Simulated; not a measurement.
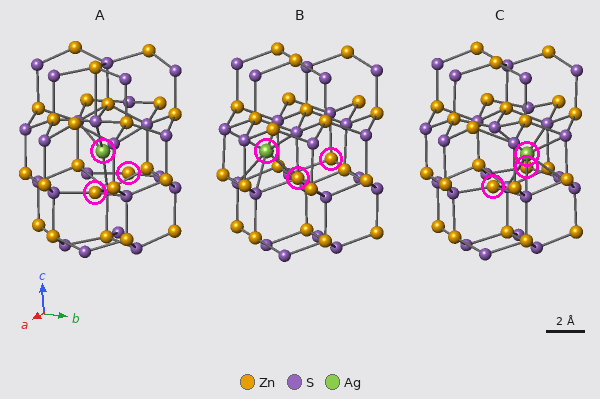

3 geometries from a converged minimum-energy path of a defect cell of composition Zn9AgS9 (cell charge +1) (19 atoms in the cell), shuffled. Style: ball-and-stick. Shown: the atoms within 6.1 Å of the middle of the path, slightly off an axis. The atoms that move most are ringed. Bonds to atoms that aren't drawn are left out.

All numbers below come from DFT PBE, scalar-relativistic, plane waves, PAW. Set-up: plane-wave cutoff 420 eV; k-point mesh 2 × 2 × 2; Gaussian smearing 0.02 eV; 5 movable images; climbing image.

Question: Which frame is the top of the path?

Answer: A. In order along the path, whose images run from 0 to 6: B (image 0, 0.00 eV), A (image 3, +0.56 eV), C (image 5, +0.28 eV). The Ag atom travels furthest, 3.85 Å from end to end, along [−1 2 0], on a path that bends up to 0.31 Å away from the straight line. At the highest image its nearest neighbour (S) is 2.33 Å away, against 2.60 Å at the start, and the surrounding atoms stand up to 0.77 Å off the mean of their end positions.

Limits of the set-up: the periodic images lie only 6.7 Å apart, so the values are limited by the cell's size; the cell is charged, on a uniform background, and energies carry no finite-size correction.

Cost: 5.9 min on 4 threads of Arm Neoverse V2, with other jobs on the host, peak memory 1.9 GiB.
